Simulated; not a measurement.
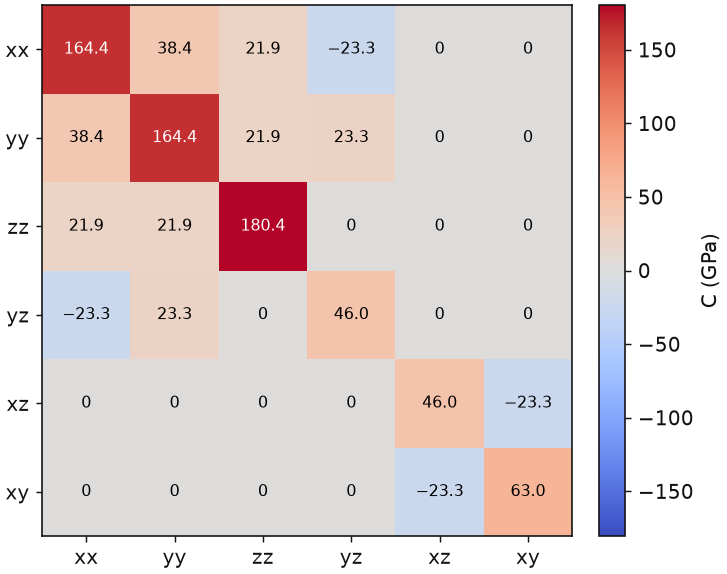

**Figure.** Stiffness matrix in Voigt order for AlGaAs₂, space group R3m (No. 160).

All six eigenvalues of the matrix are positive (the least is 29.7 GPa), so the crystal is mechanically stable as far as clamped-ion constants can tell (a necessary condition). Over all directions E runs from 79 to 176 GPa, a ratio of 2.2. E is 135 GPa along x, 135 GPa along y and 176 GPa along z, and 85 GPa along the body diagonal x + y + z. The Hill averages are K = 75 GPa and G = 54 GPa with the ions clamped, Poisson's ratio 0.21; K/G = 1.40.

Calculation: elastic stress-strain coefficients at zero temperature from small strains of the given cell, Voigt order xx yy zz yz xz xy, Cartesian axes of the cell vectors; plane waves with PAW datasets, Γ-centred k mesh. Level: LDA, no spin polarisation.

```
         setting     value
     wave cutoff    420 eV
          k mesh  12×12×12
     occupations     fixed
            ions   clamped
strain amplitude     0.002
```

The given structure:
```
CELL_PARAMETERS angstrom
1.98616 1.14671 6.48533
-1.98616 1.14671 6.48533
0.00000 -2.29342 6.48533
ATOMIC_POSITIONS crystal
Al 0.99974 0.99974 0.99974
Ga 0.50017 0.50017 0.50017
As 0.12509 0.12509 0.12509
As 0.62501 0.62501 0.62501
```

The LDA elastic-constant run behind this (4 atoms in its input) took 6.1 min of wall time on 2 threads of Intel Xeon 6975P-C (Granite Rapids), with a peak memory of 1.9 GiB. Command: `dft run input.yaml --threads 2 --pin off --max-ram 6144MiB --backend cpu --events-out ev --progress --plain --runs-dir out`. The host was shared, and the program was a development build.
